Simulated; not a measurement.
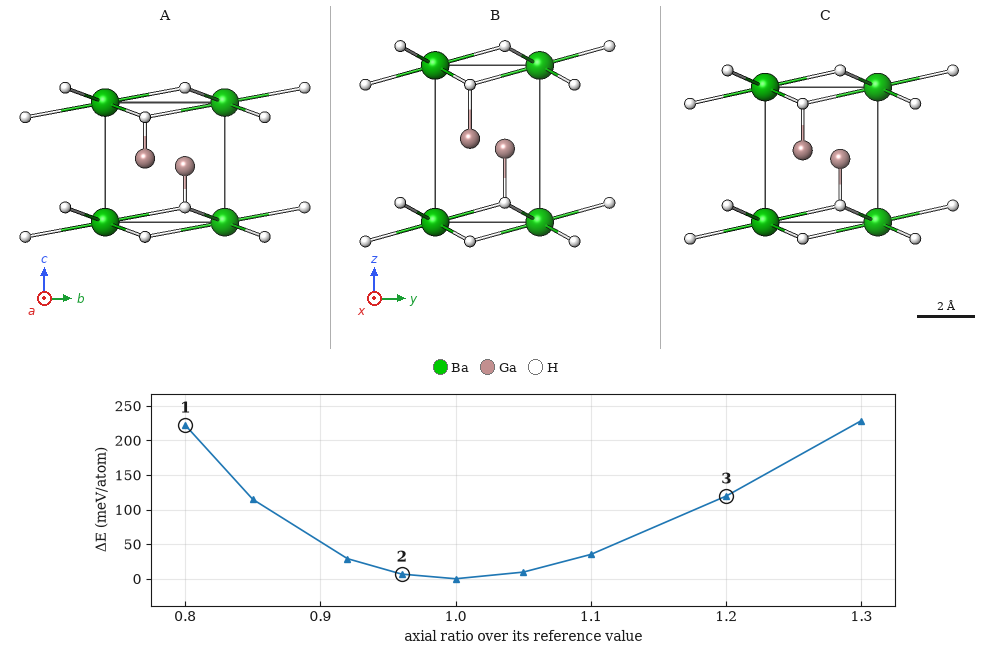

Solid BaGa$_{2}$H$_{2}$ (P-3m1): the ratio of the cell's length along z to its lengths across, counted as 1 for the reference, is changed at fixed volume (a c/a path), with the atoms kept at their fractional coordinates. x, y and z are the Cartesian axes of the input. The frames are shuffled; the numbered points of the plot belong to them. A ball-and-stick model of the cell of the calculation, repeated 2 × 1 × 1 with one cell outlined, seen along the a axis.

Computed with DFT r2SCAN, scalar-relativistic, plane waves, PAW. Settings: plane-wave cutoff 500 eV; k-point mesh 12 × 12 × 12; occupations gaussian; smearing width 0.15 eV; no spin polarisation. Energies (free energies at the smearing named) are counted from the cell as listed in its source, which wasn't relaxed.

### Which frame belongs to which numbered point?

Point 1 is frame A (the relative ratio 0.80, 222.3 meV/atom); 2 is frame C (the relative ratio 0.96, 6.8 meV/atom); 3 is frame B (the relative ratio 1.20, 119.6 meV/atom). The lowest computed point lies at the relative ratio 1.00 (0.0 meV/atom). The distortion keeps the space group P-3m1. At the relative ratio 1.30 the cell of the drawing goes a 4.529 → 4.149 Å, b 4.529 → 4.149 Å, c 4.899 → 5.836 Å.

Run times: 9 of the runs behind this (r2SCAN single point; inputs of 5 atoms) took 57 to 77 s of wall time each (median 69 s), on one thread of Arm Neoverse V1. Launch command: `dft run input.yaml --threads 1 --pin off --max-ram 2560MiB --backend cpu --events-out ev --progress --plain --runs-dir out`. The hosts were shared, and the program was a development build.
